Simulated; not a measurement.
# Run report: BaCu2S2, band-structure calculation (part 2 of 2)

Continued. System: BaCu2S2 (5 atoms in the cell). Method: DFT, HSE06, plane waves, PAW, no spin polarisation; cutoff 420 eV, 6×6×6 k-mesh, fixed occupations. The structure derives from a Materials Project entry. The geometry comes from this level: r2SCAN (a point of a series of strains). It belongs to a series of runs on one base structure; here: hydrostatic strain +4.0%.

Geometry of the input (Å; fractional positions):
```
-2.0211  2.0211  6.5708
2.0211  -2.0211  6.5708
2.0211  2.0211  -6.5708
Ba 0.0000  0.0000  0.0000
Cu 0.7500  0.2500  0.5000
Cu 0.2500  0.7500  0.5000
S  0.6441  0.6441  -0.0000
S  0.3559  0.3559  -0.0000
```

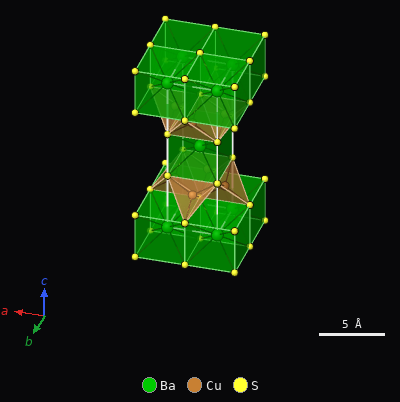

The structure as given in the input (polyhedral view of the cell 2 times as large as that of the calculation, set on its symmetry axes, seen at an oblique angle; polyhedra are completed across the faces of the cell). An atom can appear more than once, as a periodic image.

```
hybrid outer 3: dexx = +2.789e-9 eV, tail = 2.74e-9 eV, Δε = 2.38e-4 eV (about 5.50e-5 eV left of the loop's levels), ΔF = 1.13e-4 eV/Å (tail 1.64e-4)
the search or the solves at the SCF's close seem to have found levels that the self-consistency loop had missed (the run counts 3). By its estimate they hold under 1e-12 electrons; where the run keeps them, the occupations were computed again with them
NSCF: frozen V_eff on 9 k-points
hybrid SCF converged: 3 outer / 18 inner (+5 warm-up), last move |dexx| = 2.79e-9 eV, tail = 2.74e-9 eV
Stability not checked: this state was not tested for a lower state beside it, because the functional holds exact exchange (a hybrid, or Hartree-Fock), whose exchange loop this test does not read (fock_operator; see scf.lower_state_search)
Free energy (F): -21013.125143 eV
Frozen-core exchange: fock
Harris-Foulkes:  -21013.125143 eV  (|F-HF|=2.26e-10)
Internal energy: -21013.125143 eV  (E = F + TS)
E sigma→0 (E₀):  -21013.125143 eV
Fermi energy:    8.858242 eV
--- Per-component energies (eV) ---
  E_band       = -1098.524556
  E_kinetic    = 981.333501
  E_local      = -13777.362002  (includes V_loc(G=0)·N_el)
  E_nonlocal   = 936.001554
  E_hartree    = 6244.536564
  E_xc         = -431.898090
  E_vxc        = -429.485280  (∫ρ·V_xc dr)
  E_exx        = -260.190259  (= α·E_x^exact, valence–valence)
  E_paw        = -9639.255237  (= ΣΔE_a)
  E_vpaw       = -777.705195  (= ΣTr[D̂ρ^β])
  E_aug_tail   = 0.000585  (compensation charges beyond the density's cutoff)
  E_ewald      = -5065.506308
  E_core_change = -0.785456  (= ΣΔE_core)
  E_smearing   = -0.000000  (= −TS)
  E_closure    = 0.000005  (closes the sum)
  Σ components = -21013.125143   (vs F -21013.125143, Δ=0.00e0)
--- Forces (eV/Å), atoms counted from 1 ---
  atom   1  Ba    -0.00000000     0.00000000     0.00000000
  atom   2  Cu     0.00000000     0.00000000     0.00000000
  atom   3  Cu    -0.00000000     0.00000000     0.00000000
  atom   4  S     -0.00000000     0.00000000    -0.25519567
  atom   5  S     -0.00000000     0.00000000     0.25519567
  max |Σ_I F_I| component: 1.30e-17 eV/Å
--- Stress (GPa, compression-positive) ---
       -4.931469       0.000000       0.000000
        0.000000      -4.931469      -0.000000
        0.000000       0.000000      -5.540879
  P = ⅓ Tr σ = -5.1346 GPa (-51.346 kbar)
--- Band table (eV; the first three rows and the last of 30) ---
  k-point 0: bands = ["-107.8561", "-107.8539", "-63.7126", "-63.7126", "-63.7090", "-63.7071", "-63.6958", "-63.6958", "-21.3190", "-5.9481", "-5.5468", "-5.1937", "-5.1937", "-4.0963", "3.1758", "4.5964", "4.6293", "4.6293", "5.2088", "5.2088", "5.5050", "6.4266", "6.4352", "6.7723", "7.0581", "7.0581", "7.1432", "8.7842", "8.7842", "8.8582", "10.4276", "10.8693", "12.8640", "13.3167", "13.3245"]
  k-point 1: bands = ["-107.8558", "-107.8542", "-63.7127", "-63.7088", "-63.7081", "-63.7073", "-63.7001", "-63.6955", "-21.2928", "-5.8627", "-5.7501", "-5.3386", "-4.7939", "-4.2924", "3.4889", "4.2815", "4.5856", "4.7202", "4.7490", "5.2326", "5.6595", "6.3816", "6.3907", "6.6247", "6.6341", "6.7509", "7.3480", "8.1321", "8.1695", "8.6139", "11.6945", "12.0561", "13.1231", "13.4609", "14.2681"]
  k-point 2: bands = ["-107.8553", "-107.8548", "-63.7130", "-63.7088", "-63.7083", "-63.7078", "-63.6990", "-63.6948", "-21.2414", "-5.9202", "-5.6145", "-5.3756", "-4.5996", "-4.5739", "3.2940", "3.5575", "4.6085", "4.9043", "4.9292", "5.3038", "5.9129", "6.0740", "6.1432", "6.2450", "6.4465", "6.5384", "7.3459", "7.3877", "7.7817", "7.8071", "11.9868", "12.9302", "13.3365", "13.4813", "14.0207"]
  k-point 29: bands = ["-107.8562", "-107.8539", "-63.7126", "-63.7126", "-63.7090", "-63.7071", "-63.6958", "-63.6958", "-21.3188", "-6.2638", "-5.1939", "-5.1939", "-4.8771", "-4.4695", "3.9373", "3.9830", "4.5495", "4.5495", "5.2849", "5.2849", "5.5054", "6.3981", "6.7723", "6.8321", "7.1432", "7.1601", "7.1601", "7.4004", "8.7144", "8.7144", "10.5094", "11.5817", "12.8599", "13.5261", "14.2864"]
```

File bands.tsv:
```
# k_distance	band_0	band_1	band_2	band_3	band_4	band_5	band_6	band_7	band_8	band_9	band_10	band_11	band_12	band_13	band_14	band_15	band_16	band_17	band_18	band_19	band_20	band_21	band_22	band_23	band_24	band_25	band_26	band_27	band_28	band_29	band_30	band_31	band_32	band_33	band_34
# fermi_ev = 8.858242
# lock_threshold_ev = 1e-6
# [0, 0, 0] at k_distance = 0.000000
# [0, 0, 0.5] at k_distance = 1.099135
# [0.25, 0.25, 0.25] at k_distance = 1.338192
# [0, 0.5, 0] at k_distance = 2.115398
# [0.5, 0.5, -0.5] at k_distance = 2.928538
# [0.2736521585, 0.7263478415, -0.2736521585] at k_distance = 3.632213
# [-0.2736521585, 0.2736521585, 0.2736521585] at k_distance = 4.132433
# [-0.047304317, 0.047304317, 0.5] at k_distance = 4.836108
# [0.5, 0.5, -0.047304317] at k_distance = 5.336328
# levels_relative_to = fermi_ev
# free_energy_ev = -21013.125143
# largest_residual_norms_ev = 1.706e-4 2.866e-4 5.126e-4 3.719e-4 4.650e-4 6.046e-4 5.767e-4 4.474e-4 2.439e-4 6.298e-4 7.509e-4 5.793e-4 6.464e-4 4.548e-4 4.846e-4 1.097e-3 6.926e-4 6.851e-4 1.032e-3 7.352e-4 5.926e-4 1.287e-3 1.038e-3 6.155e-4 1.174e-3 7.353e-4 6.950e-4 1.688e-3 1.840e-3 1.250e-3 6.579e-4 6.480e-4 6.833e-4 1.438e-3 1.173e-3
0.000000	-116.714368	-116.712154	-72.570805	-72.570805	-72.567287	-72.565321	-72.554063	-72.554063	-30.177246	-14.806317	-14.405006	-14.051981	-14.051981	-12.954506	-5.682436	-4.261829	-4.228984	-4.228984	-3.649444	-3.649444	-3.353218	-2.431601	-2.423001	-2.085929	-1.800178	-1.800178	-1.715051	-0.074074	-0.074074	0.000000	1.569360	2.011103	4.005762	4.458440	4.466242
1.099135	-116.713289	-116.713275	-72.571418	-72.571396	-72.566334	-72.566311	-72.552805	-72.552776	-30.074377	-14.608779	-14.604310	-14.132872	-13.605878	-13.438930	-5.730276	-5.430376	-4.222341	-4.183006	-3.817286	-3.112860	-2.969472	-2.906486	-2.787598	-2.508061	-2.294522	-2.294279	-2.222314	-1.993065	-1.532105	-1.472307	3.036871	4.331925	5.264807	5.464960	5.497113
1.338192	-116.713309	-116.713309	-72.571417	-72.571411	-72.566334	-72.566334	-72.552806	-72.552805	-30.074378	-14.606547	-14.606547	-14.133214	-13.603788	-13.440728	-5.597629	-5.597629	-4.219607	-3.982435	-3.982435	-3.119044	-2.937395	-2.937395	-2.662930	-2.643426	-2.294456	-2.294453	-2.117711	-2.117711	-1.495401	-1.495401	3.686970	3.810561	4.700310	4.700310	6.554109
2.115398	-116.713268	-116.713266	-72.566333	-72.566327	-72.562431	-72.562430	-72.562088	-72.562083	-30.123931	-15.177609	-14.252429	-13.973861	-13.722769	-13.195983	-5.401990	-5.031411	-4.076844	-4.073507	-3.986614	-3.939298	-2.699420	-2.688691	-2.612902	-2.607872	-2.524784	-2.485581	-0.926653	-0.823640	-0.811160	-0.524382	2.278897	3.322246	4.477285	4.576806	5.323563
2.928538	-116.714405	-116.712188	-72.570811	-72.570811	-72.567284	-72.565340	-72.554071	-72.554071	-30.177074	-15.122081	-14.052131	-14.052131	-13.735381	-13.327763	-4.920913	-4.875197	-4.308717	-4.308717	-3.573347	-3.573347	-3.352806	-2.460174	-2.085924	-2.026176	-1.715048	-1.698111	-1.698111	-1.457809	-0.143819	-0.143819	1.651185	2.723457	4.001635	4.667881	5.428182
3.632213	-116.713407	-116.713076	-72.566466	-72.566179	-72.563652	-72.563320	-72.561176	-72.560846	-30.125098	-15.152311	-14.318297	-13.975622	-13.707418	-13.163048	-5.416133	-5.005144	-4.103255	-4.034981	-4.026667	-3.919943	-2.797455	-2.655059	-2.589875	-2.557496	-2.521171	-2.440778	-1.071479	-0.889176	-0.596562	-0.427902	2.168134	3.008177	4.430282	4.756747	4.880837
4.132433	-116.713407	-116.713076	-72.566466	-72.566179	-72.563652	-72.563320	-72.561176	-72.560846	-30.125098	-15.152311	-14.318297	-13.975622	-13.707418	-13.163048	-5.416133	-5.005144	-4.103255	-4.034981	-4.026667	-3.919943	-2.797455	-2.655059	-2.589875	-2.557496	-2.521171	-2.440778	-1.071479	-0.889176	-0.596562	-0.427902	2.168134	3.008177	4.430282	4.756747	4.880837
4.836108	-116.713294	-116.713280	-72.571390	-72.571023	-72.566333	-72.566320	-72.553191	-72.552823	-30.076573	-14.625802	-14.597296	-14.141166	-13.569311	-13.457977	-5.686112	-5.397798	-4.216512	-4.182250	-3.831407	-3.221228	-2.893508	-2.888217	-2.802708	-2.556215	-2.351394	-2.296862	-2.132038	-1.968701	-1.474847	-1.470601	3.139719	4.432907	5.242285	5.389968	5.542028
5.336328	-116.713294	-116.713280	-72.571390	-72.571023	-72.566333	-72.566320	-72.553191	-72.552823	-30.076573	-14.625802	-14.597296	-14.141166	-13.569311	-13.457977	-5.686112	-5.397798	-4.216512	-4.182250	-3.831407	-3.221228	-2.893508	-2.888217	-2.802708	-2.556215	-2.351394	-2.296862	-2.132038	-1.968701	-1.474847	-1.470601	3.139719	4.432907	5.242285	5.389968	5.542028
```

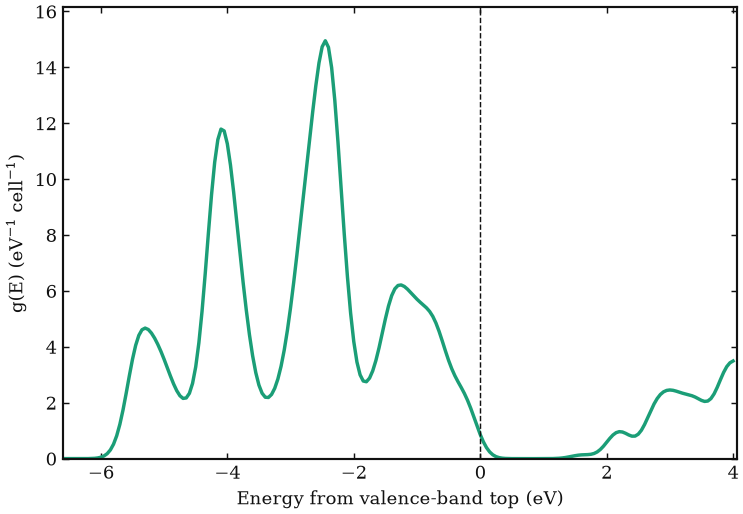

Density of states (the curve is built from the levels of the k mesh with Gaussians 0.4 eV wide, which also blur the band edges), with energies from the valence-band top. There is a gap of 1.57 eV on the k-point mesh. Small ripples come from the finite k-point mesh.

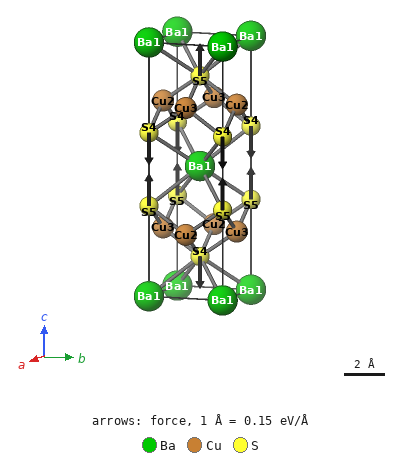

Forces on the atoms as black arrows (ball-and-stick view of the cell 2 times as large as that of the calculation, set on its symmetry axes, seen slightly off an axis; atoms are numbered from 1 in the order of the input). The largest act on S4, S5 (0.26 eV/Å). The geometry is not a stationary point of this energy.

Summary:

| quantity | value |
| --- | --- |
| outcome | converged |
| space group (tolerance 0.01 Å) | I4/mmm (139) |
| electrons treated | 60 |
| free energy | −21013.1251 eV |
| Fermi energy | 8.858 eV |
| gap on the k-point mesh | 1.57 eV |
| pressure | −5.13 GPa |
| largest force (length of the vector) | 0.255 eV/Å |
| wall time | 5.5 min (CPU time 20 min) |
| peak memory | 3.6 GiB |

Remarks:

Warnings of the run: the exchange loop's threshold is looser than advised for the stress; the SCF threshold is looser than advised for the printed stress. The cell is under a tension of 5.1 GPa at this level, so it is not at its equilibrium volume.

Hardware: 4 threads of Arm Neoverse V1. The host was shared, and the program was a development build.
